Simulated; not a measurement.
OsO2, space group P4_2/mnm (No. 136), a = 4.455 Å, b = 4.455 Å, c = 3.181 Å, α = 90.00°, β = 90.00°, γ = 90.00°

```tsv
site	Wyckoff	x	y	z
Os	2a	0.0000	0.0000	0.0000
O	4f	0.3088	0.3088	0.0000
```

Origin: the geometry relaxed with DFT PBEsol, scalar-relativistic, plane waves, PAW.

Question: Describe the coordination of Os.

Answer: OsO6: a clearly distorted octahedron (coordination number 6, S = 1.27; next best trigonal prism, S = 15.9). Bonds: 2 × Os–O 1.95 Å and 4 × Os–O 2.00 Å. The next neighbour, not counted, lies at 3.18 Å.

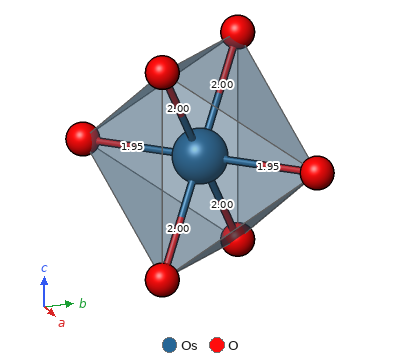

The polyhedron about Os. The shape measure S (0 to 100) is the computed least-squares distance from an ideal polyhedron; S = 0 means ideal.

A run of the PBEsol cell relaxation behind this (6 atoms in its input) took 96 s of wall time on one thread of Arm Neoverse V1, with a peak memory of 0.44 GiB. The host was shared with other jobs. The program was a development build.
